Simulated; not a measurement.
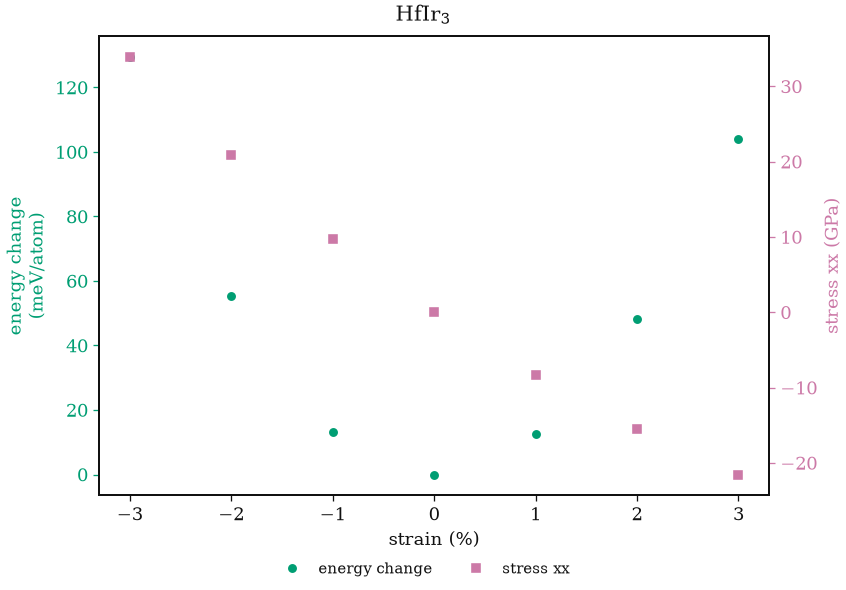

The plot gives the computed energy change and stress xx against strain for HfIr₃, space group Pm-3m (No. 221).

Cell as given: a = 3.942 Å, b = 3.942 Å, c = 3.942 Å, α = 90.00°, β = 90.00°, γ = 90.00°; 4 atoms.

How it was computed, with an electronic-structure code: energy, stress and cell of a relaxed crystal along a series of strains, atoms and what the cell freedom names relaxed within the symmetry; stress is positive in compression; plane waves with PAW datasets, Γ-centred k mesh; energies extrapolated to zero smearing. Level: r2SCAN, no spin polarisation.

- wave cutoff: 500 eV
- k mesh: 14×14×14
- occupations: Gaussian
- smearing width: 0.1 eV
- strain kind: isotropic
- cell freedom: cell held, all vectors scaled

The stress yy equals the stress xx; the stress zz equals the stress xx.

> Does the undistorted structure sit at the bottom of the curve?

Yes: the energy rises on both sides of the starting structure, which is therefore a minimum along this path.

> Read off the course of the stress xx.

It falls from 33.88 GPa at strain −3 % to −21.54 GPa at 3 %, and changes sign near 0 %.

> Is there a gap?

No, the levels on the k mesh show a metal at every point.

Run times: 7 timed runs behind this (r2SCAN single point; inputs of 4 atoms) took 44 to 48 s of wall time each (median 46 s), on one thread of Arm Neoverse V1. Launch command: `dft run input.yaml --threads 1 --pin off --max-ram 2560MiB --backend cpu --events-out ev --progress --plain --runs-dir out`. The hosts were shared, and the program was a development build.
